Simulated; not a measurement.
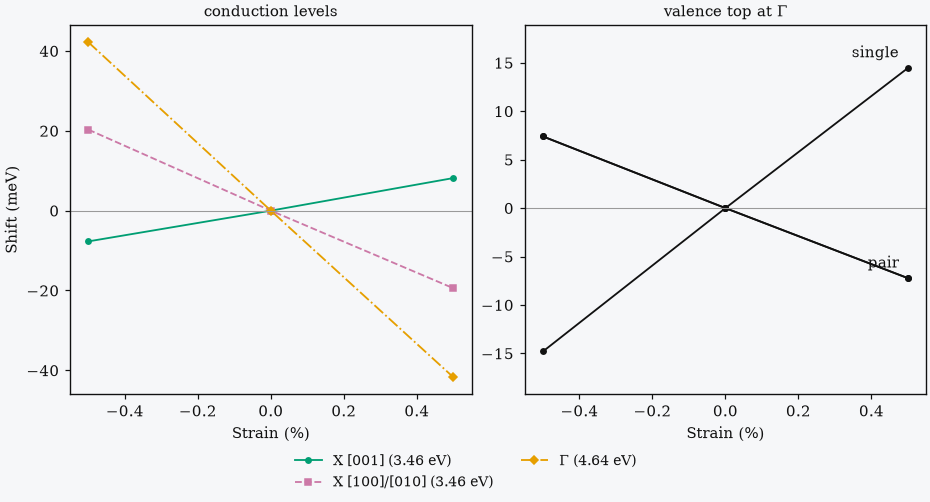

Shifts of the lowest conduction level at the points named, against the centre of the valence top at Γ (unstrained energies in the legend), and the splitting of that top about its centre. Directions are on the cubic axes.

System: rocksalt MgS, space group Fm-3m, 2 atoms in the primitive cell, in a cell relaxed beforehand; cubic a = 5.203 Å. Here the cell is stretched along z by ±0.5 %, with x and y held, and the atoms are carried along without relaxing. r2SCAN, built-in PAW set, no spin polarisation, no spin-orbit coupling, 8×8×8 k mesh, 500 eV cutoff, fixed occupations.

How fast does each conduction level move?

For each 1 % of strain: +16 meV at X [001], −40 meV at X [100]/[010] and −84 meV at Γ.

What shear deformation potential follows for the X valleys?

For the X valleys E[001] − E[100] = Ξu (εzz − εxx), and the splitting is +56 meV for 1 %, so Ξu = 5.6 eV.

How does the valence top split?

The threefold valence top splits at 44 meV for each 1 % of strain; under tension the single level lies above the pair. With E(single) − E(pair) = 3b (εzz − εxx), b = +1.46 eV.

The PAW data sets were made with another functional. LDA, GGA and most meta-GGA functionals understate gaps. Spin-orbit coupling, left out here, splits this threefold top even without strain.

Timing: 3 timed runs behind this (inputs of 2 atoms) needed 2.8 to 4.9 s of wall time each, on one thread of Intel Xeon Platinum 8259CL (Skylake/Cascade Lake). Launch command: `dft run input.yaml --threads 1 --pin off --max-ram 3072MiB --backend cpu --events-out ev --progress --plain --runs-dir out`. The hosts were shared with other jobs. The program was a development build.
